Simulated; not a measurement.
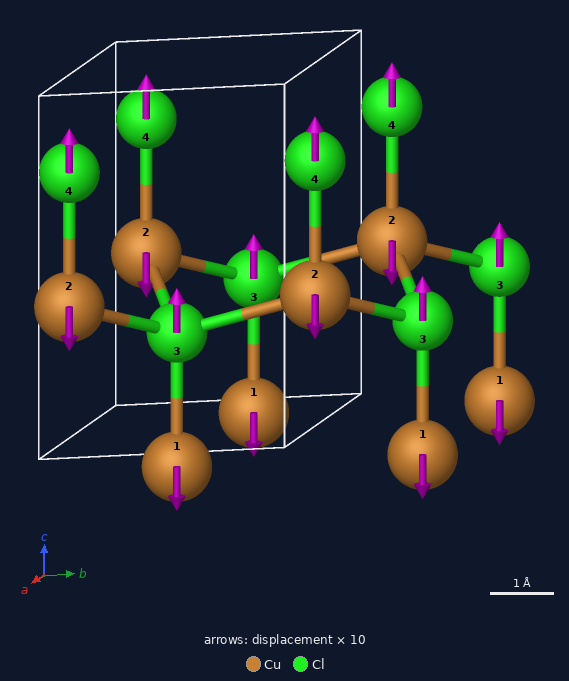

A relaxation of a crystal of CuCl (set up in P6_3mc). The starting structure is drawn; purple arrows show the displacements (the part carried along by the change of the cell is left out), 10 times their true length.

The picture is a ball-and-stick view of the cell of the calculation, repeated 2 × 2 × 1 with one cell outlined, seen slightly off an axis.

Case: film's bulk on the substrate's plane, third vector and atoms relaxed.

Method: DFT PBE, scalar-relativistic, plane waves, PAW. Settings: plane-wave cutoff 420 eV; k-point mesh 9 × 9 × 6; occupations gaussian; smearing width 0.1 eV; no spin polarisation; cell relaxed at fixed a, b, gamma; force threshold 0.01 eV/Å; at most 50 steps.

### What happened in the run?

Over 4 accepted moves (5 points after the start) the energy falls by 17.6 meV per atom. The largest force component goes from 0.48 to under 0.0001 eV/Å. The pressure goes from −0.36 to −2.25 GPa. The SCF was repeated once at an unchanged geometry on a basis and grid sized afresh for the cell, which shifted the energy by 0.1 meV per atom at most. The largest moves relative to the cell, 0.073 Å, are those of Cu1, Cu2, Cl3 and Cl4. Cl3 goes along +c. Largest moves by element: Cl 0.073 Å, Cu 0.073 Å. The drawn cell changes as follows: a = b unchanged at 4.012 Å, c 5.954 → 6.052 Å (+1.7 %); the volume changes by +1.7 %. Some distances before and after: Cu1–Cl3 2.202 → 2.384 Å, Cu1–Cl4 2.442 → 2.404 Å. Bond angles that change, for instance: Cl3–Cu1–Cl4 108.5° → 105.5°, Cu1–Cl3–Cu2 108.5° → 105.5°, Cl4–Cu1–Cl4 110.4° → 113.1°. The space group stays P6_3mc (No. 186).

The PBE cell relaxation behind this (4 atoms in its input) needed 39 s (wall time) on 2 threads of AMD EPYC 7R43 (Zen 3), with a peak memory of 0.45 GiB. The command was `dft run input.yaml --threads 2 --pin off --max-ram 5120MiB --backend cpu --events-out ev --progress --plain --runs-dir out`. The host was shared, so the time is rough. The program was a development build.
